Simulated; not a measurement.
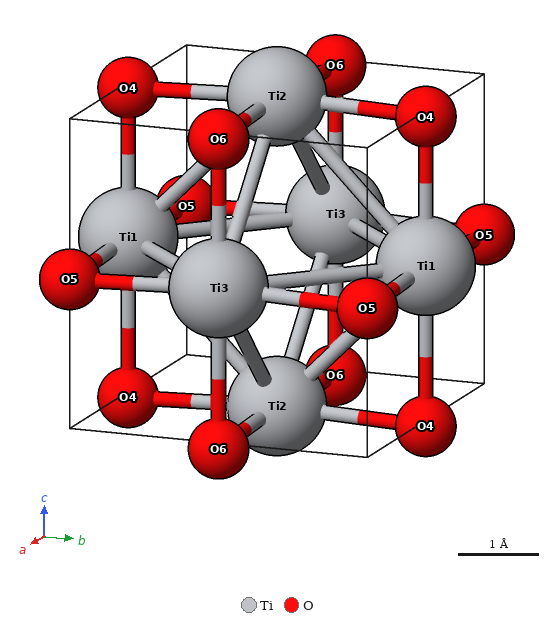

Figure 1. The structure as given in the input (ball-and-stick view of the cell of the calculation, set on other vectors, seen slightly off an axis; atoms are numbered from 1 in the order of the input). An atom can appear more than once, as a periodic image. Near neighbours in the periodic cell (some may lie outside the picture): Ti has 4 O at 1.94 to 2.09 Å and 8 Ti at 2.85 Å; O has 4 Ti at 1.94 to 2.09 Å.

**What a change does: single-point calculation on TiO**

System: TiO (6 atoms in the cell).
Method of the first run: DFT PBEsol, scalar-relativistic, plane waves, PAW, no spin polarisation.

The structure derives from a Materials Project entry. Text and figures count atoms from 1; the logs count them from 0 in places.

## Input, the first run
```yaml
crystal:
  lattice:
    - [4.0335084229, 0.0, 0.0]
    - [0.0, 4.0335084229, 0.0]
    - [0.0, 0.0, 4.0335084229]
  atoms:
    - { symbol: Ti, position: [0.5, 0.5, 0.0] }
    - { symbol: Ti, position: [0.0, 0.5, 0.5] }
    - { symbol: Ti, position: [0.5, 0.0, 0.5] }
    - { symbol: O, position: [-0.0185942341, 0.5, 0.0] }
    - { symbol: O, position: [0.4814057659, 0.0, 0.0] }
    - { symbol: O, position: [-0.0185942341, 0.0, 0.5] }
basis:
  ecutwfc: 420
kpoints:
  mp_grid: { grid: [12, 12, 12] }
hamiltonian:
  xc: pbesol
scf:
  occupations: { method: gaussian, width: 0.15 }
output:
  forces: true
  stress: true
  eigenvalues: true
```

Launched with:
```bash
dft run input.yaml --threads 1 --pin off --max-ram 2560MiB --backend cpu --events-out ev --progress --plain --runs-dir out
```

Hardware: 1 thread of Intel Xeon @ 2.50GHz (Skylake/Cascade Lake), 189 GiB of memory available, shared host.

## Output, shortened to warnings, some set-up lines, iterations and results (the first run)
```
Basis set: ecut = 420 eV, 1309 PW (Γ), exchange–correlation on 54×54×54 points (8 copies of the dense FFT grid, shifted against one another)
Symmetry: 8 space group operations
k-points: 196 of 1728 (time reversal used)
Initial density: superposition of atomic densities (neutral atoms: chi_scale 0, normalization atom), corrected by the library's trained network
[...]
SCF iter   1: F=—  HF=-9111.933327 eV  |F-HF|=—  |Δ(HF+E_count)|=         —  Δρ=1.29e-2  dr2=7.65e-2  ethr=1.77e-3  ⟨swp⟩=4.4  Hψ=25293  notcnv=0
SCF iter   2: F=—  HF=-9111.916657 eV  |F-HF|=—  |Δ(HF+E_count)|=   1.67e-2  Δρ=1.01e-2  dr2=4.15e-2  ethr=1.42e-4  ⟨swp⟩=2.0  Hψ=11957  notcnv=0  defer=131
SCF iter   3: F=—  HF=-9111.906223 eV  |F-HF|=—  |Δ(HF+E_count)|=   1.04e-2  Δρ=1.33e-3  dr2=9.77e-4  ethr=7.69e-5  ⟨swp⟩=2.0  Hψ=8672  notcnv=0  defer=131
SCF iter   4: F=—  HF=-9111.906033 eV  |F-HF|=—  |Δ(HF+E_count)|=   1.90e-4  Δρ=2.97e-4  dr2=4.72e-5  ethr=1.81e-6  ⟨swp⟩=2.0  Hψ=8643  notcnv=0  defer=131
SCF iter   5: F=—  HF=-9111.905120 eV  |F-HF|=—  |Δ(HF+E_count)|=   9.13e-4  Δρ=7.58e-5  dr2=2.82e-6  ethr=8.75e-8  ⟨swp⟩=2.1  Hψ=10946  notcnv=0  defer=120
SCF iter   6: F=-9111.905119 eV  HF=-9111.905119 eV  |F-HF|=3.12e-8  |Δ(HF+E_count)|=   9.34e-7  Δρ=1.40e-5  dr2=8.02e-8  ethr=1.85e-10  ⟨swp⟩=8.0  Hψ=33240  notcnv=0
SCF 1 converged in 6 iterations: F = -9111.905119 eV  dr2 = 8.02e-8
SCF converged after 6 iterations
Free energy (F): -9111.905119 eV
Harris-Foulkes:  -9111.905119 eV  (|F-HF|=3.12e-8)
Internal energy: -9111.845719 eV  (E = F + TS)
E sigma→0 (E₀):  -9111.875419 eV
Entropy (-TS):   -0.059400 eV (-9.900 meV/atom)
Fermi energy:    13.420512 eV
--- Per-component energies (eV) ---
  E_band       = -431.079492
  E_kinetic    = 1349.997651
  E_local      = -3262.298058  (includes V_loc(G=0)·N_el)
  E_nonlocal   = 168.827046
  E_hartree    = 1289.678574
  E_xc         = -512.451294
  E_vxc        = -650.239074  (∫ρ·V_xc dr)
  E_paw        = -3523.610755  (= ΣΔE_a)
  E_vpaw       = -616.738207  (= ΣTr[D̂ρ^β])
  E_aug_tail   = 0.007651  (compensation charges beyond the density's cutoff)
  E_ewald      = -4622.520549
  E_core_change = 0.524017  (= ΣΔE_core)
  E_smearing   = -0.059400  (= −TS)
  E_closure    = -0.000000  (closes the sum)
  Σ components = -9111.905119   (vs F -9111.905119, Δ=0.00e0)
--- Forces (eV/Å), atoms counted from 1 ---
  atom   1  Ti    -0.75425216    -0.00000000     0.00000000
  atom   2  Ti    -0.40148001     0.00000000     0.00000000
  atom   3  Ti    -0.75425216    -0.00000000     0.00000000
  atom   4  O      0.87089118    -0.00000000     0.00000000
  atom   5  O      0.16825542     0.00000000     0.00000000
  atom   6  O      0.87089118     0.00000000     0.00000000
  max |Σ_I F_I| component: 5.35e-5 eV/Å
--- Stress (GPa, compression-positive) ---
        1.340466      -0.000000       0.000000
       -0.000000       0.373143       0.000000
        0.000000       0.000000       0.373143
  P = ⅓ Tr σ = 0.6956 GPa (6.956 kbar)
```

For the second run the input was changed thus:
```diff
-    - { symbol: O, position: [-0.0185942341, 0.5, 0.0] }
-    - { symbol: O, position: [0.4814057659, 0.0, 0.0] }
-    - { symbol: O, position: [-0.0185942341, 0.0, 0.5] }
+    - { symbol: O, position: [0.0247923122, 0.5, 0.0] }
+    - { symbol: O, position: [0.5247923122, 0.0, 0.0] }
+    - { symbol: O, position: [0.0247923122, 0.0, 0.5] }
```

How does the second run compare with the first run?

With the same functional and potentials, the second run lies 9.4 meV per atom higher. The pressure goes from 0.70 to 1.22 GPa. The largest force goes from 0.871 to 1.180 eV/Å. The SCF takes 7 iterations against 6.

## Output, shortened to warnings, some set-up lines, iterations and results (the second run)
```
Basis set: ecut = 420 eV, 1309 PW (Γ), exchange–correlation on 54×54×54 points (8 copies of the dense FFT grid, shifted against one another)
Symmetry: 8 space group operations
k-points: 196 of 1728 (time reversal used)
Initial density: superposition of atomic densities (neutral atoms: chi_scale 0, normalization atom), corrected by the library's trained network
[...]
SCF iter   1: F=—  HF=-9111.877318 eV  |F-HF|=—  |Δ(HF+E_count)|=         —  Δρ=1.29e-2  dr2=7.79e-2  ethr=1.77e-3  ⟨swp⟩=4.3  Hψ=25297  notcnv=0
SCF iter   2: F=—  HF=-9111.860331 eV  |F-HF|=—  |Δ(HF+E_count)|=   1.70e-2  Δρ=1.01e-2  dr2=4.15e-2  ethr=1.44e-4  ⟨swp⟩=2.0  Hψ=11956  notcnv=0  defer=139
SCF iter   3: F=—  HF=-9111.849934 eV  |F-HF|=—  |Δ(HF+E_count)|=   1.04e-2  Δρ=1.35e-3  dr2=1.01e-3  ethr=7.69e-5  ⟨swp⟩=2.0  Hψ=8668  notcnv=0  defer=139
SCF iter   4: F=—  HF=-9111.849739 eV  |F-HF|=—  |Δ(HF+E_count)|=   1.95e-4  Δρ=3.07e-4  dr2=5.27e-5  ethr=1.88e-6  ⟨swp⟩=2.0  Hψ=8628  notcnv=0  defer=139
SCF iter   5: F=—  HF=-9111.849005 eV  |F-HF|=—  |Δ(HF+E_count)|=   7.34e-4  Δρ=7.97e-5  dr2=3.08e-6  ethr=9.76e-8  ⟨swp⟩=2.0  Hψ=11004  notcnv=0  defer=127
SCF iter   6: F=—  HF=-9111.849004 eV  |F-HF|=—  |Δ(HF+E_count)|=   1.03e-6  Δρ=1.86e-5  dr2=2.38e-7  ethr=5.71e-9  ⟨swp⟩=2.0  Hψ=11404  notcnv=0  defer=125
SCF iter   7: F=-9111.849004 eV  HF=-9111.849004 eV  |F-HF|=3.52e-8  |Δ(HF+E_count)|=   1.94e-8  Δρ=6.50e-6  dr2=4.19e-8  ethr=1.85e-10  ⟨swp⟩=8.6  Hψ=24377  notcnv=0
SCF 1 converged in 7 iterations: F = -9111.849004 eV  dr2 = 4.19e-8
SCF converged after 7 iterations
Free energy (F): -9111.849004 eV
Harris-Foulkes:  -9111.849004 eV  (|F-HF|=3.52e-8)
Internal energy: -9111.788854 eV  (E = F + TS)
E sigma→0 (E₀):  -9111.818929 eV
Entropy (-TS):   -0.060150 eV (-10.025 meV/atom)
Fermi energy:    13.429469 eV
--- Per-component energies (eV) ---
  E_band       = -430.953308
  E_kinetic    = 1350.318052
  E_local      = -3265.288142  (includes V_loc(G=0)·N_el)
  E_nonlocal   = 168.924308
  E_hartree    = 1291.126867
  E_xc         = -512.495364
  E_vxc        = -650.296263  (∫ρ·V_xc dr)
  E_paw        = -3523.702398  (= ΣΔE_a)
  E_vpaw       = -616.875060  (= ΣTr[D̂ρ^β])
  E_aug_tail   = 0.007642  (compensation charges beyond the density's cutoff)
  E_ewald      = -4621.203837
  E_core_change = 0.524017  (= ΣΔE_core)
  E_smearing   = -0.060150  (= −TS)
  E_closure    = -0.000000  (closes the sum)
  Σ components = -9111.849004   (vs F -9111.849004, Δ=0.00e0)
--- Forces (eV/Å), atoms counted from 1 ---
  atom   1  Ti     1.03081835     0.00000000     0.00000000
  atom   2  Ti     0.52243255     0.00000000     0.00000000
  atom   3  Ti     1.03081835     0.00000000     0.00000000
  atom   4  O     -1.17963778     0.00000000     0.00000000
  atom   5  O     -0.22460174    -0.00000000     0.00000000
  atom   6  O     -1.17963778     0.00000000     0.00000000
  max |Σ_I F_I| component: 1.92e-4 eV/Å
--- Stress (GPa, compression-positive) ---
        2.374882       0.000000       0.000000
       -0.000000       0.637525       0.000000
        0.000000       0.000000       0.637525
  P = ⅓ Tr σ = 1.2166 GPa (12.166 kbar)
```

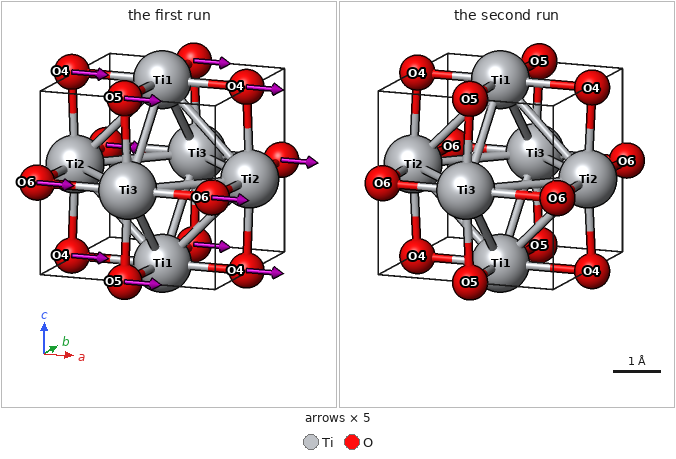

Figure 2. The two input geometries at one scale (ball-and-stick view of the cell of the calculation, seen slightly off an axis). The pink arrows on the first give the shifts of the atoms relative to the cell, magnified 5 times. The largest moves, 0.17 Å, are those of O4, O5 and O6. Ti stays in place. The cell doesn't change. Among the contacts that change: Ti1–O4 2.092 → 1.917 Å.

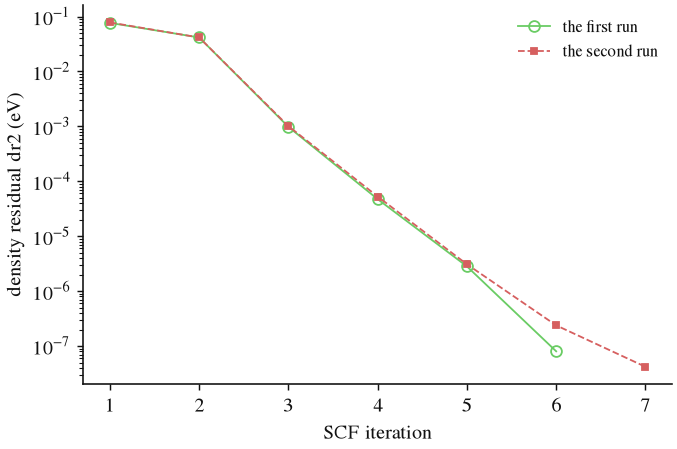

Figure 3. Convergence of the two runs: density residual dr2 against the SCF iteration. The first run takes 6 iterations in all, and the second run takes 7.

## The two runs side by side

| quantity | the first run | the second run |
| --- | --- | --- |
| outcome | converged | converged |
| free energy per atom (eV) | −1518.6509 | −1518.6415 |
| energy per atom, smearing taken to zero (eV) | −1518.6459 | −1518.6365 |
| gap on the mesh (eV) | 0.00 | 0.00 |
| pressure (GPa) | 0.70 | 1.22 |
| largest force (eV/Å) | 0.871 | 1.180 |
| SCF iterations | 6 | 7 |
| irreducible k-points | 196 | 196 |
| plane waves at Γ | 1309 | 1309 |
| wall time (shared host) | 58 s | 61 s |
